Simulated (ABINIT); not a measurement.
# Phonon bands calculation, with input and output: W (part 1 of 3)

- system: W (Fm-3m, 1 atom in the cell)
- method: Kohn-Sham DFT of a periodic cell, LDA, PseudoDojo NC SR LDA v0.4.1 standard, no spin polarisation (ABINIT 10.8.3)

The structure derives from an entry of the Crystallography Open Database.

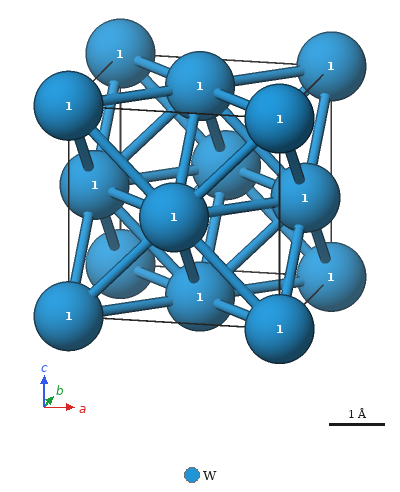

*The structure as given in the input (ball-and-stick view of the cell 4 times as large as that of the calculation, set on its symmetry axes, seen slightly off an axis; atoms are numbered from 1 in the order of the input). An atom can appear more than once, as a periodic image.*

## Input
```
# Datasets
ndtset 4

# Pseudopotentials
pp_dirpath "./"
pseudos "W.upf"

# Structure
acell 3*1.0 Angstrom
rprim
     0.0000000000     1.9852968200     1.9852968200
     1.9852968200     0.0000000000     1.9852968200
     1.9852968200     1.9852968200     0.0000000000
ntypat 1
znucl 74
natom 1
typat 1
chkprim 0
chksymtnons 0
tolsym 1.0e-6
xred
            0.0            0.0            0.0

# Plane-wave basis
ecut 35.0
ecutsm 0.5

# k points
ngkpt 10 10 10
nshiftk 1
shiftk 0.0 0.0 0.0

# Exchange and correlation
ixc 7

# Bands and occupations
nband 15
occopt 3
tsmear 0.136 eV

# SCF cycle
nstep 80

# Output
prteig 0
prtebands 0
prtwf 0
prtden 0
prtpot 0

# Dataset 1: ground state
kptopt1 1
tolvrs1 1.0e-15
prtwf1 1
tolwfr1 1.0e-14
nbdbuf1 4
nline1 6

# Dataset 2: response at q = 0 to atomic displacements
rfphon2 1
rfatpol2 1 1
rfdir2 1 1 1
getwfk2 1
kptopt2 2
nqpt2 1
qpt2 0.0 0.0 0.0
tolvrs2 1.0e-8

# Dataset 3: atomic displacements at q = 0.5 0.0 0.0
rfphon3 1
rfatpol3 1 1
rfdir3 1 1 1
getwfk3 1
kptopt3 3
nqpt3 1
qpt3 1/2 0.0 0.0
tolvrs3 1.0e-8

# Dataset 4: atomic displacements at q = 0.5 0.5 0.0
rfphon4 1
rfatpol4 1 1
rfdir4 1 1 1
getwfk4 1
kptopt4 3
nqpt4 1
qpt4 1/2 1/2 0.0
tolvrs4 1.0e-8
```

## File mrgddb.in
```
merged_DDB
W
4
runo_DS1_DDB
runo_DS2_DDB
runo_DS3_DDB
runo_DS4_DDB
```

## File anaddb.abi
```
ddb_filepath "merged_DDB"
output_file "anaddb.abo"
outdata_prefix "ana"
asr 1
chneut 0
dipdip 0
dieflag 0
enunit 0
ifcflag 1
brav 1
ngqpt 2 2 2
nqshft 1
q1shft 0.0 0.0 0.0
nqpath 10
ndivsm 6
qpath
     0.0000000000     0.0000000000     0.0000000000
     0.5000000000     0.0000000000     0.5000000000
     0.5000000000     0.2500000000     0.7500000000
     0.3750000000     0.3750000000     0.7500000000
     0.0000000000     0.0000000000     0.0000000000
     0.5000000000     0.5000000000     0.5000000000
     0.6250000000     0.2500000000     0.6250000000
     0.5000000000     0.2500000000     0.7500000000
     0.5000000000     0.5000000000     0.5000000000
     0.3750000000     0.3750000000     0.7500000000
prtdos 2
ng2qpt 20 20 20
dosdeltae 2.0e-5
```

Run on 4 threads of AMD EPYC 7571, 64 GiB of memory available, shared host.

Run as:
```bash
mpirun --bind-to none -np 4 abinit run.abi > log 2>&1
mrgddb < mrgddb.in > mrgddb.log 2>&1
anaddb anaddb.abi > anaddb.log 2>&1
```

## Log
```
.Version 10.8.3 of ABINIT
 DATASET    1 : space group Fm -3 m (#225); Bravais cF (face-center cubic)
================================================================================
 Values of the parameters that define the memory need for DATASET  1.
     intxc =       0    ionmov =       0      iscf =       7    lmnmax =       8
     lnmax =       8     mgfft =      30  mpssoang =       4    mqgrid =    3001
     natom =       1  nloc_mem =       1    nspden =       1   nspinor =       1
    nsppol =       1      nsym =      48    n1xccc =    2501    ntypat =       1
    occopt =       3   xclevel =       1
       mpw =        1055          nfft =       27000          nkpt =          47
================================================================================
================================================================================

 DATASET    2 : space group Fm -3 m (#225); Bravais cF (face-center cubic)
================================================================================
 Values of the parameters that define the memory need for DATASET  2 (RF).
     intxc =       0      iscf =       7    lmnmax =       8     lnmax =       8
     mgfft =      30  mpssoang =       4    mqgrid =    3001     natom =       1
  nloc_mem =       1    nspden =       1   nspinor =       1    nsppol =       1
      nsym =      48    n1xccc =    2501    ntypat =       1    occopt =       3
   xclevel =       1
      nfft =       27000          nkpt =         504
================================================================================
================================================================================

 DATASET    3 : space group Fm -3 m (#225); Bravais cF (face-center cubic)
================================================================================
 Values of the parameters that define the memory need for DATASET  3 (RF).
     intxc =       0      iscf =       7    lmnmax =       8     lnmax =       8
     mgfft =      30  mpssoang =       4    mqgrid =    3001     natom =       1
  nloc_mem =       1    nspden =       1   nspinor =       1    nsppol =       1
      nsym =      48    n1xccc =    2501    ntypat =       1    occopt =       3
   xclevel =       1
      nfft =       27000          nkpt =        1000
================================================================================
================================================================================

 DATASET    4 : space group Fm -3 m (#225); Bravais cF (face-center cubic)
================================================================================
 Values of the parameters that define the memory need for DATASET  4 (RF).
     intxc =       0      iscf =       7    lmnmax =       8     lnmax =       8
     mgfft =      30  mpssoang =       4    mqgrid =    3001     natom =       1
  nloc_mem =       1    nspden =       1   nspinor =       1    nsppol =       1
      nsym =      48    n1xccc =    2501    ntypat =       1    occopt =       3
   xclevel =       1
      nfft =       27000          nkpt =        1000
================================================================================
================================================================================

--------------------------------------------------------------------------------
------------- Echo of variables that govern the present computation ------------
--------------------------------------------------------------------------------
 -outvars: echo values of preprocessed input variables --------
            acell      1.8897261259E+00  1.8897261259E+00  1.8897261259E+00 Bohr
              amu      1.83850000E+02
          chkprim           0
      chksymtnons           0
             ecut      3.50000000E+01 Hartree
           ecutsm      5.00000000E-01 Hartree
           getwfk1          0
           getwfk2          1
           getwfk3          1
           getwfk4          1
                       outvar_i_n : Printing only first  50 k-points.
              ixc           7
           jdtset        1    2    3    4
                       outvar_i_n : Printing only first  50 k-points.
           kptopt1          1
           kptopt2          2
           kptopt3          3
           kptopt4          3
         kptrlatt       10    0    0      0   10    0      0    0   10
          kptrlen      5.30565873E+01
            natom           1
            nband1         15
            nband2         15
            nband3         15
            nband4         15
           nbdbuf1          4
           nbdbuf2          2
           nbdbuf3          2
           nbdbuf4          2
           ndtset           4
            ngfft          30      30      30
             nkpt1         47
             nkpt2        504
             nkpt3       1000
             nkpt4       1000
            nline1          6
            nline2          4
            nline3          4
            nline4          4
             nqpt1          0
             nqpt2          1
             nqpt3          1
             nqpt4          1
            nstep          80
             nsym          48
           ntypat           1
                       prtocc : prtvol=0, do not print more k-points.
                       prtocc : prtvol=0, do not print more k-points.
                       prtocc : prtvol=0, do not print more k-points.
           occopt           3
        optdriver1          0
        optdriver2          1
        optdriver3          1
        optdriver4          1
           prtden           0
        prtebands           0
           prteig           0
            prtwf1          1
            prtwf2          0
            prtwf3          0
            prtwf4          0
              qpt1     0.00000000E+00  0.00000000E+00  0.00000000E+00
              qpt2     0.00000000E+00  0.00000000E+00  0.00000000E+00
              qpt3     5.00000000E-01  0.00000000E+00  0.00000000E+00
              qpt4     5.00000000E-01  5.00000000E-01  0.00000000E+00
           rfphon1          0
           rfphon2          1
           rfphon3          1
           rfphon4          1
            rprim      0.0000000000E+00  1.9852968200E+00  1.9852968200E+00
                       1.9852968200E+00  0.0000000000E+00  1.9852968200E+00
                       1.9852968200E+00  1.9852968200E+00  0.0000000000E+00
          spgroup         225
           tolsym      1.00000000E-06
           tolvrs1     1.00000000E-15
           tolvrs2     1.00000000E-08
           tolvrs3     1.00000000E-08
           tolvrs4     1.00000000E-08
           tolwfr1     1.00000000E-14
           tolwfr2     0.00000000E+00
           tolwfr3     0.00000000E+00
           tolwfr4     0.00000000E+00
           tsmear      4.99790782E-03 Hartree
            typat      1
                       outvars : Printing only first  50 k-points.
            znucl       74.00000

================================================================================

 chkinp: Checking input parameters for consistency, jdtset=   1.

 chkinp: Checking input parameters for consistency, jdtset=   2.

 chkinp: Checking input parameters for consistency, jdtset=   3.

 chkinp: Checking input parameters for consistency, jdtset=   4.

================================================================================
== DATASET  1 ==================================================================

--- !DatasetInfo
iteration_state: {dtset: 1, }
dimensions: {natom: 1, nkpt: 47, mband: 15, nsppol: 1, nspinor: 1, nspden: 1, mpw: 1055, }
cutoff_energies: {ecut:  35.0, pawecutdg:  -1.0, }
electrons: {nelect:   1.40000000E+01, charge:   0.00000000E+00, occopt:   3.00000000E+00, tsmear:   4.99790782E-03, }
meta: {optdriver: 0, ionmov: 0, optcell: 0, iscf: 7, paral_kgb: 0, }
...

 Exchange-correlation functional for the present dataset will be:
  LDA: Perdew-Wang 92 LSD fit to Ceperley-Alder data - ixc=7
  J.P.Perdew and Y.Wang, PRB 45, 13244 (1992)

 Real(R)+Recip(G) space primitive vectors, cartesian coordinates (Bohr,Bohr^-1):
 R(1)=  0.0000000  3.7516673  3.7516673  G(1)= -0.1332741  0.1332741  0.1332741
 R(2)=  3.7516673  0.0000000  3.7516673  G(2)=  0.1332741 -0.1332741  0.1332741
 R(3)=  3.7516673  3.7516673  0.0000000  G(3)=  0.1332741  0.1332741 -0.1332741
 Unit cell volume ucvol=  1.0560949E+02 bohr^3
 Angles (23,13,12)=  6.00000000E+01  6.00000000E+01  6.00000000E+01 degrees

 getcut: wavevector=  0.0000  0.0000  0.0000  ngfft=  30  30  30
         ecut(hartree)=     35.000   => boxcut(ratio)=   2.12552

--- Pseudopotential description ------------------------------------------------
- pspini: atom type   1  psp file is ./W.upf
  74.00000  14.00000  180309                  znucl, zion, pspdat
12 -1012 3 -1 1380                            pspcod,pspxc,lmax,lloc,mmax
     nproj     2     2     2     2

   1.57865041E+02                                ecore*ucvol(ha*bohr**3)
--------------------------------------------------------------------------------

================================================================================

--- !BeginCycle
iteration_state: {dtset: 1, }
solver: {iscf: 7, nstep: 80, nline: 6, wfoptalg: 0, }
tolerances: {tolwfr: 1.00E-14, tolvrs: 1.00E-15, }
...

     iter   Etot(hartree)      deltaE(h)  residm     vres2
 ETOT  1  -75.883655625279    -7.588E+01 6.576E-02 2.753E+01
 ETOT  2  -75.906762503745    -2.311E-02 4.132E-06 3.754E+00
 ETOT  3  -75.907482951243    -7.204E-04 3.964E-05 6.115E-03
 ETOT  4  -75.907484235156    -1.284E-06 8.203E-08 1.540E-05
 ETOT  5  -75.907484237991    -2.835E-09 2.607E-10 7.565E-09
 ETOT  6  -75.907484237992    -3.411E-13 1.677E-13 4.535E-10
 ETOT  7  -75.907484237993    -9.805E-13 9.974E-15 2.492E-13
 ETOT  8  -75.907484237991     2.117E-12 9.720E-15 1.369E-15
 ETOT  9  -75.907484237992    -1.549E-12 9.740E-15 3.031E-18

 At SCF step    9  max residual=  9.74E-15 < tolwfr=  1.00E-14 AND vres2   =  3.03E-18 < tolvrs=  1.00E-15 =>converged.

 Cartesian components of stress tensor (hartree/bohr^3)
  sigma(1 1)= -1.25409324E-05  sigma(3 2)=  0.00000000E+00
  sigma(2 2)= -1.25409324E-05  sigma(3 1)=  0.00000000E+00
  sigma(3 3)= -1.25409324E-05  sigma(2 1)=  0.00000000E+00

--- !ResultsGS
iteration_state: {dtset: 1, }
comment   : Summary of ground state results
lattice_vectors:
- [  0.0000000,   3.7516673,   3.7516673, ]
- [  3.7516673,   0.0000000,   3.7516673, ]
- [  3.7516673,   3.7516673,   0.0000000, ]
lattice_lengths: [   5.30566,    5.30566,    5.30566, ]
lattice_angles: [ 60.000,  60.000,  60.000, ] # degrees, (23, 13, 12)
lattice_volume:   1.0560949E+02
convergence: {deltae: -1.549E-12, res2:  3.031E-18, residm:  9.740E-15, diffor: null, }
etotal    :  -7.59074842E+01
entropy   :   0.00000000E+00
fermie    :   7.03140967E-01
cartesian_stress_tensor: # hartree/bohr^3
- [ -1.25409324E-05,   0.00000000E+00,   0.00000000E+00, ]
- [  0.00000000E+00,  -1.25409324E-05,   0.00000000E+00, ]
- [  0.00000000E+00,   0.00000000E+00,  -1.25409324E-05, ]
pressure_GPa:   3.6897E-01
xred      :
- [  0.0000E+00,   0.0000E+00,   0.0000E+00,  W]
cartesian_forces: # hartree/bohr
- [ -0.00000000E+00,  -0.00000000E+00,  -0.00000000E+00, ]
force_length_stats: {min:   0.00000000E+00, max:   0.00000000E+00, mean:   0.00000000E+00, }
...

 Integrated electronic density in atomic spheres:
 ------------------------------------------------
 Atom  Sphere_radius  Integrated_density
    1        2.00000         10.21915840
================================================================================

 ----iterations are completed or convergence reached----

 Mean square residual over all n,k,spin=   28.940E-16; max=  97.395E-16
 reduced coordinates (array xred) for    1 atoms
       0.000000000000      0.000000000000      0.000000000000
 rms dE/dt=  0.0000E+00; max dE/dt=  0.0000E+00; dE/dt below (all hartree)
    1       0.000000000000      0.000000000000      0.000000000000

 cartesian coordinates (angstrom) at end:
    1      0.00000000000000     0.00000000000000     0.00000000000000

 cartesian forces (hartree/bohr) at end:
    1     -0.00000000000000    -0.00000000000000    -0.00000000000000
 frms,max,avg= 0.0000000E+00 0.0000000E+00   0.000E+00  0.000E+00  0.000E+00 h/b

 cartesian forces (eV/Angstrom) at end:
    1     -0.00000000000000    -0.00000000000000    -0.00000000000000
 frms,max,avg= 0.0000000E+00 0.0000000E+00   0.000E+00  0.000E+00  0.000E+00 e/A
 length scales=  1.889726125908  1.889726125908  1.889726125908 bohr
              =  1.000000000000  1.000000000000  1.000000000000 angstroms
 Fermi (or HOMO) energy (hartree) =   0.70314   Average Vxc (hartree)=  -0.52941
 Eigenvalues (hartree) for nkpt=  47  k points:
 kpt#   1, nband= 15, wtk=  0.00100, kpt=  0.0000  0.0000  0.0000 (reduced coord)
  -2.00090   -0.66128   -0.66128   -0.66128    0.36444    0.67881    0.67881    0.67881
   0.80039    0.80039    1.17898    1.37509    1.37509    1.37509    1.54305
      occupation numbers for kpt#   1
   2.00000    2.00000    2.00000    2.00000    2.00000    1.98473    1.98473    1.98473
   0.00000    0.00000    0.00000    0.00000    0.00000    0.00000    0.00000
 prteigrs : prtvol=0 or 1, do not print more k-points.

--- !EnergyTerms
iteration_state     : {dtset: 1, }
comment             : Components of total free energy in Hartree
kinetic             :  2.03922535693428E+01
hartree             :  7.98943600821679E+00
xc                  : -1.64851562473444E+01
Ewald energy        : -5.98822404965711E+01
psp_core            :  1.49479978550789E+00
local_psp           : -4.21502710938761E+01
non_local_psp       :  1.27364213907869E+01
internal            : -7.59047570839372E+01
'-kT*entropy'       : -2.72715405493576E-03
total_energy        : -7.59074842379922E+01
total_energy_eV     : -2.06554787256072E+03
band_energy         : -4.50067502536132E+00
...

 Cartesian components of stress tensor (hartree/bohr^3)
  sigma(1 1)= -1.25409324E-05  sigma(3 2)=  0.00000000E+00
  sigma(2 2)= -1.25409324E-05  sigma(3 1)=  0.00000000E+00
  sigma(3 3)= -1.25409324E-05  sigma(2 1)=  0.00000000E+00

-Cartesian components of stress tensor (GPa)         [Pressure=  3.6897E-01 GPa]
- sigma(1 1)= -3.68966970E-01  sigma(3 2)=  0.00000000E+00
- sigma(2 2)= -3.68966970E-01  sigma(3 1)=  0.00000000E+00
- sigma(3 3)= -3.68966970E-01  sigma(2 1)=  0.00000000E+00

================================================================================
== DATASET  2 ==================================================================

--- !DatasetInfo
iteration_state: {dtset: 2, }
dimensions: {natom: 1, nkpt: 504, mband: 15, nsppol: 1, nspinor: 1, nspden: 1, mpw: 1056, }
cutoff_energies: {ecut:  35.0, pawecutdg:  -1.0, }
electrons: {nelect:   1.40000000E+01, charge:   0.00000000E+00, occopt:   3.00000000E+00, tsmear:   4.99790782E-03, }
meta: {optdriver: 1, rfphon: 1, }
...

 mkfilename : getwfk/=0, take file _WFK from output of DATASET   1.

 Exchange-correlation functional for the present dataset will be:
  LDA: Perdew-Wang 92 LSD fit to Ceperley-Alder data - ixc=7
  J.P.Perdew and Y.Wang, PRB 45, 13244 (1992)
```

The ABINIT run behind this needed 8.4 min of wall time on 4 MPI ranks of AMD EPYC 7571. The machine was shared, so the time is rough.
